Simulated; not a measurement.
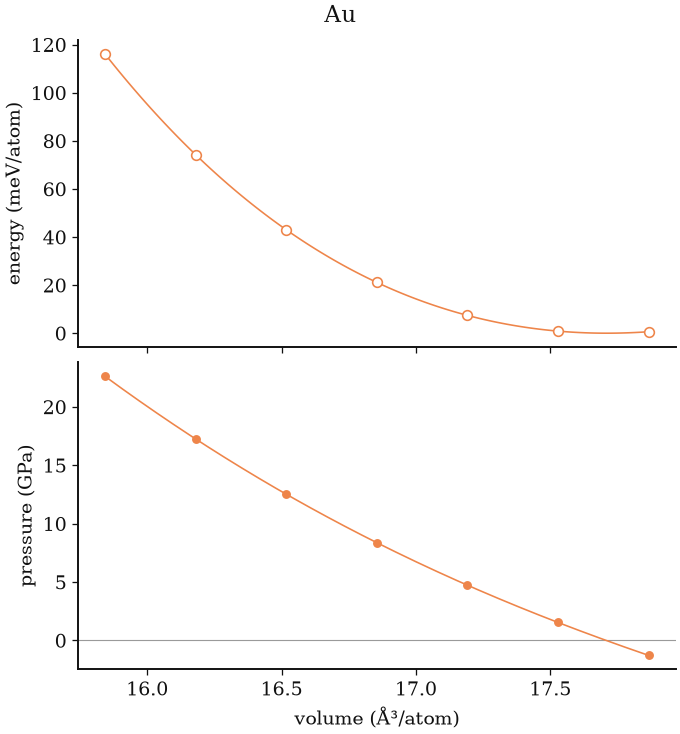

The picture above shows the energy and pressure against volume for Au, space group Fm-3m (No. 225).

Cell as given: a = 2.878 Å, b = 2.878 Å, c = 2.878 Å, α = 60.00°, β = 60.00°, γ = 60.00°; 1 atom.

How it was computed, with an electronic-structure code: plane-wave DFT, no spin polarisation; energies at scaled volumes of the given cell, shape and fractions fixed, counted from the fit's minimum, third-order Birch-Murnaghan fit. Level: HSE06.

k mesh 6×6×6; occupations Fermi–Dirac; smearing width 0.05 eV; potentials built-in PAW; wave cutoff 420 eV; density cutoff 1680 eV.

Tabulate the plotted points.

```
volume (Å³/atom)  energy (meV/atom)  pressure (GPa)
           15.84                116           22.60
           16.18                 74           17.24
           16.52                 43           12.51
           16.85                 21            8.36
           17.19                  7            4.72
           17.53                  1            1.53
           17.87                  1           -1.29
```

Keep in mind: coarse k mesh; spin-orbit coupling left out, heavy elements.

Cost: a run of the HSE06 equation of state behind this took 44 s (wall time) on 2 threads of Arm Neoverse V1. The host was shared, and the program was a development build.
